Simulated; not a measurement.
## Geometry relaxation, with input and output: Li$_{7}$Nb$_{8}$HO$_{24}$ (part 4 of 4)

Continued. System: Li$_{7}$Nb$_{8}$HO$_{24}$ (defect cell, 40 atoms in the cell). Method: DFT PBE, scalar-relativistic, plane waves, PAW, spin-polarised; cutoff 420 eV, 2×2×2 k-mesh, Gaussian smearing of 0.01 eV, collinear spins. The structure derives from an entry of the Crystallography Open Database.

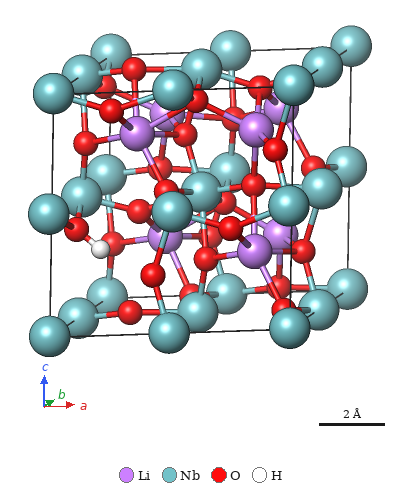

The geometry at step 6 of the log (ball-and-stick view of the cell of the calculation, seen slightly off an axis).

### Trajectory as extended XYZ, continued
```
40
Lattice="-5.1895 -2.9962 4.6715 5.1895 -2.9962 4.6715 0.0000 5.9923 4.6715" Properties=species:S:1:pos:R:3:forces:R:3 step=4 energy=-51526.72656
Li    0.0316   -3.0058    8.5490    0.0088  -0.0069  -0.0407
Li   -2.5370    1.5039    8.6256   -0.0130  -0.0287   0.0027
Li    2.5540    1.5171    8.6479   -0.0248  -0.0078   0.0130
Li    0.0365    0.0870   10.9282    0.0047   0.0854  -0.0221
Li    0.0035    2.9922    6.3148    0.0157   0.0163  -0.0007
Li    2.5705   -1.5223    6.3091    0.0082  -0.0043   0.0046
Li   -2.5538   -1.5190    6.2709   -0.0542   0.0282   0.0252
Nb    0.0031    0.0232    0.0137   -0.0473   0.1726   0.0695
Nb   -0.0046   -2.9473    4.6750   -0.0089   0.0711  -0.0643
Nb   -2.5720    1.4843    4.6989   -0.0508  -0.0674   0.0006
Nb    2.6103    1.4709    4.7043   -0.3210   0.0519  -0.2246
Nb   -0.0260   -0.0036    7.0120    0.0382  -0.0255   0.1584
Nb   -0.0505    3.1086    2.2732   -0.0779   0.1856  -0.0743
Nb    2.6044   -1.5124    2.3330    0.1358   0.0349  -0.0282
Nb   -2.5855   -1.4702    2.3378    0.0701  -0.0596  -0.0663
O    -0.6521   -1.4759    5.6174   -0.0045  -0.0274  -0.0100
O     4.5414   -1.4279    5.5569    0.0795  -0.1859  -0.0672
O     1.9514    3.0222    5.5243    0.0376  -0.0071   0.0296
O     1.9637    0.0464   10.2189    0.0023   0.0340  -0.0065
O     1.6500    0.1901    5.6383   -0.0425  -0.0142   0.0075
O    -3.5925    0.1546    5.5889    0.0572   0.0500  -0.0298
O    -1.0174    1.6875   10.2124   -0.0160  -0.0464   0.0126
O    -0.9951    4.6879    5.5626   -0.0810  -0.0469   0.0365
O    -0.9632    1.3172    5.6172    0.0446   0.0394  -0.0116
O    -0.8977   -1.6661   10.2478    0.2055  -0.0873   0.1991
O    -3.5377   -3.1983    5.5656    0.0147  -0.0268   0.0402
O     1.6564   -3.2031    5.5421    0.0035  -0.0152   0.0023
O    -1.7067   -0.2491    7.8858    0.0846   0.0139  -0.0329
O     3.5735   -0.1798    7.8952   -0.0689  -0.1016   0.0655
O     0.9826   -1.7995    3.1830   -0.0989  -0.0130   0.0690
O     0.9410   -4.7241    7.8804   -0.0319   0.0219   0.0035
O     0.6070    1.5172    7.9136    0.0014  -0.0201  -0.0333
O    -4.4999    1.5099    7.9138    0.0235  -0.0710  -0.0047
O    -1.9681   -2.9705    7.9285    0.0317  -0.0476  -0.0211
O    -2.0365    0.0904    3.1963    0.0221   0.0631   0.0124
O     0.9947   -1.3006    7.9275   -0.0611  -0.0025  -0.0437
O     0.9337    1.5598    3.2198    0.0766  -0.1231   0.1099
O     3.6415    3.1537    7.8755   -0.0270   0.0264  -0.0302
O    -1.5793    3.2059    7.9065    0.0077  -0.0177  -0.0060
H     0.4033    0.7382    3.3143    0.0548   0.1593  -0.0437
40
Lattice="-5.1895 -2.9962 4.6715 5.1895 -2.9962 4.6715 0.0000 5.9923 4.6715" Properties=species:S:1:pos:R:3:forces:R:3 step=5 energy=-51526.75314
Li    0.0417   -3.0170    8.5166   -0.0099   0.0042  -0.0072
Li   -2.5284    1.4899    8.6318   -0.0274  -0.0010  -0.0038
Li    2.5382    1.5110    8.6602    0.0032  -0.0077  -0.0015
Li    0.0408    0.1310   10.9094    0.0026   0.0125  -0.0041
Li    0.0098    2.9931    6.3192   -0.0011   0.0024  -0.0178
Li    2.5679   -1.5347    6.3172    0.0129   0.0168  -0.0044
Li   -2.5630   -1.5087    6.2865   -0.0584   0.0234   0.0019
Nb    0.0044    0.0258    0.0198    0.0362   0.0662  -0.0505
Nb   -0.0098   -2.9373    4.6698    0.0177   0.0829   0.0065
Nb   -2.5671    1.4772    4.7028    0.0672   0.0050   0.0091
Nb    2.5869    1.4688    4.6919   -0.1783   0.0216  -0.0401
Nb   -0.0238   -0.0085    7.0231    0.0050  -0.0070   0.0375
Nb   -0.0665    3.1405    2.2614    0.0191   0.0102   0.0201
Nb    2.6088   -1.5124    2.3344    0.1117  -0.0055  -0.0161
Nb   -2.5800   -1.4722    2.3301    0.0046  -0.0498  -0.0210
O    -0.6588   -1.4730    5.6180    0.0037  -0.0582  -0.0093
O     4.5475   -1.4370    5.5578    0.0297  -0.0480   0.0108
O     1.9566    3.0194    5.5286    0.0101  -0.0197   0.0161
O     1.9653    0.0500   10.2087    0.0006   0.0154   0.0245
O     1.6430    0.1847    5.6361   -0.0005  -0.0040   0.0121
O    -3.5877    0.1554    5.5921   -0.0264  -0.0094   0.0105
O    -1.0234    1.6894   10.2062   -0.0240  -0.0198   0.0316
O    -0.9987    4.6876    5.5673   -0.0395  -0.0335  -0.0004
O    -0.9579    1.3163    5.6216   -0.0194   0.0336  -0.0074
O    -0.9061   -1.6613   10.2609    0.0618  -0.0262   0.0331
O    -3.5395   -3.1973    5.5802   -0.0075  -0.0106   0.0078
O     1.6523   -3.2064    5.5367   -0.0156   0.0014   0.0232
O    -1.7047   -0.2535    7.8905    0.0444   0.0189  -0.0146
O     3.5770   -0.1955    7.9034   -0.0617  -0.0265  -0.0118
O     0.9818   -1.8062    3.1842   -0.0513   0.0123   0.0295
O     0.9406   -4.7290    7.8707   -0.0088  -0.0053   0.0339
O     0.6057    1.5118    7.9188    0.0262  -0.0066  -0.0271
O    -4.4868    1.4992    7.9277    0.0114  -0.0104   0.0132
O    -1.9601   -2.9783    7.9359    0.0308  -0.0168  -0.0174
O    -2.0422    0.0934    3.1918    0.0147  -0.0004   0.0052
O     0.9850   -1.3125    7.9324   -0.0067   0.0089  -0.0476
O     0.9468    1.5728    3.2228    0.1399   0.0969  -0.0179
O     3.6471    3.1531    7.8721   -0.0409   0.0180  -0.0039
O    -1.5774    3.2057    7.9051   -0.0057  -0.0289  -0.0138
H     0.4128    0.7575    3.2817   -0.0703  -0.0552   0.0109
40
Lattice="-5.1895 -2.9962 4.6715 5.1895 -2.9962 4.6715 0.0000 5.9923 4.6715" Properties=species:S:1:pos:R:3:forces:R:3 step=6 energy=-51526.75961
Li    0.0452   -3.0189    8.5018   -0.0145   0.0159   0.0071
Li   -2.5332    1.4851    8.6343    0.0003   0.0105   0.0026
Li    2.5335    1.5057    8.6636    0.0117   0.0062  -0.0046
Li    0.0442    0.1453   10.9042   -0.0100  -0.0079  -0.0129
Li    0.0102    2.9923    6.3149    0.0049   0.0197   0.0062
Li    2.5709   -1.5354    6.3197    0.0094   0.0064   0.0002
Li   -2.5825   -1.4992    6.2891   -0.0196  -0.0003  -0.0021
Nb    0.0064    0.0248    0.0189    0.0207   0.0302   0.0087
Nb   -0.0103   -2.9307    4.6699    0.0415   0.0348   0.0019
Nb   -2.5611    1.4750    4.7023   -0.0217  -0.0020  -0.0434
Nb    2.5729    1.4691    4.6877    0.0120   0.0116   0.0152
Nb   -0.0225   -0.0078    7.0254   -0.0068  -0.0241   0.0907
Nb   -0.0712    3.1526    2.2572   -0.0004  -0.0379  -0.0730
Nb    2.6138   -1.5115    2.3367    0.0441   0.0409   0.0104
Nb   -2.5775   -1.4793    2.3283    0.0439   0.0117  -0.0150
O    -0.6657   -1.4748    5.6207   -0.0028  -0.0129  -0.0119
O     4.5549   -1.4442    5.5624    0.0000   0.0094   0.0331
O     1.9567    3.0163    5.5354   -0.0023  -0.0232  -0.0098
O     1.9654    0.0484   10.2077    0.0005  -0.0098   0.0018
O     1.6412    0.1810    5.6355   -0.0147   0.0076  -0.0274
O    -3.5895    0.1570    5.5904   -0.0083   0.0145   0.0045
O    -1.0249    1.6910   10.2077   -0.0138  -0.0119   0.0195
O    -1.0032    4.6839    5.5628   -0.0235  -0.0271   0.0054
O    -0.9562    1.3212    5.6242    0.0063   0.0115  -0.0325
O    -0.9102   -1.6626   10.2628    0.0196   0.0071   0.0046
O    -3.5413   -3.1995    5.5852    0.0001  -0.0118  -0.0073
O     1.6485   -3.2061    5.5430   -0.0373  -0.0073  -0.0031
O    -1.7021   -0.2510    7.8947    0.0352   0.0200  -0.0123
O     3.5723   -0.2019    7.8958   -0.0152  -0.0238   0.0302
O     0.9816   -1.8020    3.1872   -0.0241  -0.0019   0.0258
O     0.9422   -4.7334    7.8721   -0.0189  -0.0192   0.0159
O     0.6122    1.5116    7.9171    0.0055  -0.0206  -0.0107
O    -4.4805    1.4934    7.9352   -0.0003   0.0120  -0.0012
O    -1.9521   -2.9792    7.9383    0.0066  -0.0291  -0.0097
O    -2.0396    0.0868    3.1920    0.0091   0.0058   0.0366
O     0.9869   -1.3151    7.9249    0.0029   0.0066  -0.0015
O     0.9624    1.5794    3.2163    0.0297   0.0688  -0.0119
O     3.6453    3.1524    7.8745   -0.0061  -0.0095  -0.0059
O    -1.5762    3.1973    7.9028   -0.0155  -0.0046  -0.0166
H     0.4115    0.7754    3.2831   -0.0482  -0.0661  -0.0073
40
Lattice="-5.1895 -2.9962 4.6715 5.1895 -2.9962 4.6715 0.0000 5.9923 4.6715" Properties=species:S:1:pos:R:3:forces:R:3 step=7 energy=-51526.76166
Li    0.0430   -3.0109    8.4942    0.0075  -0.0048   0.0091
Li   -2.5382    1.5021    8.6396    0.0061  -0.0176  -0.0043
Li    2.5458    1.5036    8.6600   -0.0056  -0.0017   0.0011
Li    0.0408    0.1432   10.8908    0.0047  -0.0062   0.0019
Li    0.0131    3.0013    6.3244   -0.0065  -0.0046  -0.0104
Li    2.5749   -1.5284    6.3286   -0.0064  -0.0030  -0.0039
Li   -2.5927   -1.4937    6.2851   -0.0055  -0.0044  -0.0043
Nb    0.0063    0.0244    0.0158    0.0075  -0.0047  -0.0013
Nb   -0.0058   -2.9236    4.6729   -0.0244  -0.0093  -0.0110
Nb   -2.5556    1.4750    4.7003    0.0022   0.0293   0.0047
Nb    2.5659    1.4719    4.6894   -0.0028  -0.0058   0.0203
Nb   -0.0249   -0.0068    7.0355    0.0283   0.0192  -0.0378
Nb   -0.0726    3.1503    2.2472    0.0057   0.0280   0.0167
Nb    2.6202   -1.5075    2.3396    0.0220  -0.0147  -0.0062
Nb   -2.5741   -1.4806    2.3279    0.0003  -0.0313   0.0172
O    -0.6724   -1.4751    5.6217    0.0073   0.0046   0.0177
O     4.5537   -1.4479    5.5669    0.0005  -0.0182  -0.0083
O     1.9500    3.0121    5.5393    0.0054   0.0076   0.0078
O     1.9655    0.0450   10.2064   -0.0042   0.0214   0.0123
O     1.6372    0.1786    5.6278   -0.0082   0.0055   0.0099
O    -3.5935    0.1606    5.5882   -0.0020  -0.0262   0.0047
O    -1.0290    1.6927   10.2095    0.0119   0.0099  -0.0003
O    -1.0096    4.6822    5.5610    0.0095   0.0099  -0.0112
O    -0.9526    1.3243    5.6227    0.0139  -0.0209   0.0173
O    -0.9117   -1.6613   10.2611   -0.0129   0.0099  -0.0214
O    -3.5437   -3.2074    5.5861   -0.0216   0.0137  -0.0182
O     1.6442   -3.2054    5.5536   -0.0125   0.0047  -0.0070
O    -1.7012   -0.2440    7.8999    0.0043   0.0001  -0.0033
O     3.5718   -0.2108    7.8932   -0.0006  -0.0056  -0.0014
O     0.9838   -1.8017    3.1937   -0.0102   0.0058   0.0052
O     0.9424   -4.7402    7.8759    0.0060   0.0056  -0.0024
O     0.6193    1.5088    7.9206   -0.0048  -0.0065   0.0097
O    -4.4870    1.4892    7.9334    0.0095   0.0093   0.0142
O    -1.9451   -2.9816    7.9393   -0.0030   0.0045   0.0006
O    -2.0346    0.0791    3.2011   -0.0020  -0.0064  -0.0118
O     0.9911   -1.3169    7.9217   -0.0270   0.0057  -0.0112
O     0.9679    1.5797    3.2080    0.0084  -0.0184   0.0015
O     3.6432    3.1469    7.8736   -0.0015   0.0099   0.0068
O    -1.5752    3.1929    7.8999    0.0043   0.0086  -0.0002
H     0.4179    0.7725    3.2696   -0.0034  -0.0025  -0.0027
40
Lattice="-5.1895 -2.9962 4.6715 5.1895 -2.9962 4.6715 0.0000 5.9923 4.6715" Properties=species:S:1:pos:R:3:forces:R:3 step=8 energy=-51526.76230
Li    0.0462   -3.0109    8.5003   -0.0008  -0.0036   0.0020
Li   -2.5332    1.4918    8.6369   -0.0007   0.0021   0.0023
Li    2.5423    1.5050    8.6625    0.0007   0.0046   0.0008
Li    0.0419    0.1427   10.8913   -0.0021   0.0028   0.0003
Li    0.0112    3.0025    6.3199    0.0001   0.0012  -0.0021
Li    2.5716   -1.5321    6.3251    0.0027  -0.0004  -0.0007
Li   -2.5934   -1.4931    6.2837   -0.0001  -0.0039   0.0013
Nb    0.0075    0.0248    0.0167   -0.0022   0.0008   0.0072
Nb   -0.0077   -2.9235    4.6716    0.0024   0.0067   0.0023
Nb   -2.5572    1.4777    4.7000    0.0021  -0.0089  -0.0070
Nb    2.5671    1.4716    4.6901   -0.0024   0.0026  -0.0108
Nb   -0.0233   -0.0053    7.0325   -0.0044  -0.0074   0.0046
Nb   -0.0713    3.1521    2.2493   -0.0011  -0.0122   0.0028
Nb    2.6215   -1.5079    2.3403   -0.0032   0.0019  -0.0027
Nb   -2.5751   -1.4816    2.3291    0.0049   0.0087  -0.0045
O    -0.6716   -1.4751    5.6227   -0.0012   0.0010  -0.0005
O     4.5536   -1.4486    5.5673   -0.0016   0.0084   0.0053
O     1.9517    3.0131    5.5392    0.0002  -0.0054  -0.0040
O     1.9646    0.0475   10.2074   -0.0014  -0.0057  -0.0022
O     1.6369    0.1795    5.6299    0.0012   0.0055  -0.0011
O    -3.5942    0.1600    5.5872    0.0015   0.0033  -0.0005
O    -1.0288    1.6934   10.2102   -0.0005  -0.0046   0.0005
O    -1.0090    4.6829    5.5606   -0.0033  -0.0049  -0.0001
O    -0.9546    1.3226    5.6239   -0.0021   0.0038  -0.0068
O    -0.9112   -1.6607   10.2614   -0.0014   0.0017  -0.0034
O    -3.5438   -3.2048    5.5860    0.0013   0.0025   0.0005
O     1.6422   -3.2056    5.5522    0.0014  -0.0013  -0.0002
O    -1.7001   -0.2447    7.8995   -0.0011  -0.0038   0.0011
O     3.5728   -0.2106    7.8946    0.0009   0.0029   0.0020
O     0.9834   -1.7999    3.1933   -0.0016  -0.0006  -0.0012
O     0.9419   -4.7388    7.8761    0.0024  -0.0009  -0.0018
O     0.6185    1.5088    7.9217   -0.0006   0.0017  -0.0012
O    -4.4840    1.4902    7.9345    0.0010  -0.0059  -0.0016
O    -1.9453   -2.9815    7.9406    0.0002   0.0050   0.0069
O    -2.0367    0.0797    3.1995   -0.0020   0.0024   0.0053
O     0.9888   -1.3163    7.9219    0.0062  -0.0009   0.0049
O     0.9680    1.5782    3.2080   -0.0007  -0.0042   0.0014
O     3.6430    3.1476    7.8745    0.0007  -0.0012   0.0001
O    -1.5752    3.1923    7.8993    0.0003  -0.0006   0.0015
H     0.4191    0.7697    3.2650    0.0042   0.0070  -0.0007
```

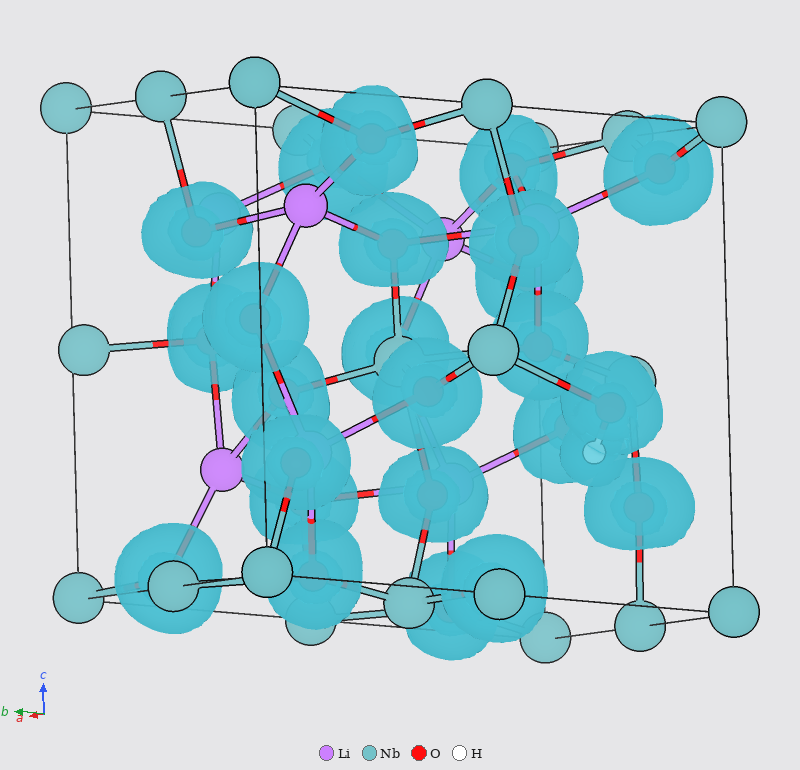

Isosurface of the ELF at 0.75 (cyan), seen at an oblique angle. Only the valence region is drawn (cores and ρ < 0.01 e/Å³ removed). Sticks mark near contacts. The outline is the calculation cell. Along the contacts the grid gives the following. Nb–O (1.85 Å): the ELF peaks at about 0.80 in the valence shell of O, 0.5 Å from its nucleus, and drops to about 0.30 between the two atoms. The fields are those of the smooth PAW valence density.

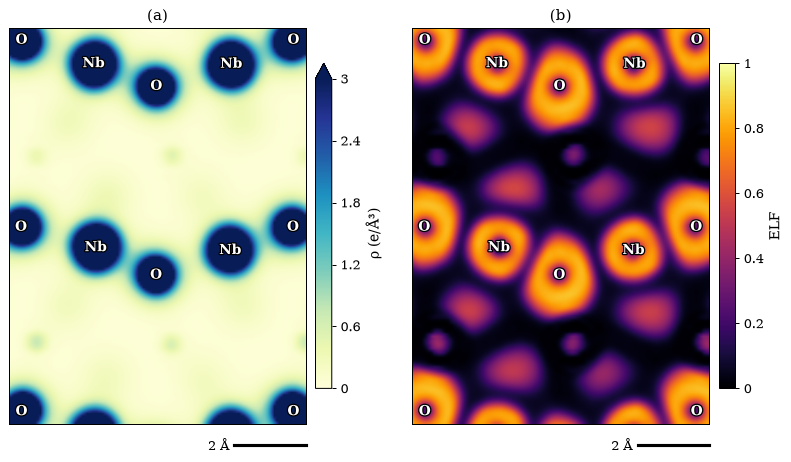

(a) valence charge density (pseudo); (b) ELF on the (110) plane of the calculation cell. Nb–O (1.85 Å): ρ is about 1.3 e/Å³ halfway; the ELF peaks at about 0.80 in the valence shell of O, 0.5 Å from its nucleus, and drops to about 0.30 between the two atoms. Nb–O (1.87 Å): the density is about 1.2 e/Å³ at the midpoint; the ELF peaks at about 0.80 in the valence shell of O, 0.5 Å from its nucleus, and drops to about 0.30 between the two atoms. Away from the nuclei the density in this plane falls to 0.03 e/Å³ at its lowest. The strong features right at Nb lie inside the PAW spheres (semicore, d or f shells) and say nothing about bonding.

### Summary

- outcome: converged
- electrons treated: 270
- free energy: −51526.7623 eV
- Fermi energy: 8.515 eV
- gap on the k-point mesh: 3.29 eV
- net moment of the cell: 0.00 μB
- integrated absolute moment: 0.00 μB
- final volume: 435.81 Å³
- largest force (length of the vector) at the end: 0.013 eV/Å
- hardware: 8 threads of AMD EPYC (Zen 3), 64 GiB of memory available, shared host
- wall time: 2 min (CPU time 13 min)
- peak memory: 3.2 GiB

Warnings of the run: starting moments were lost or changed.
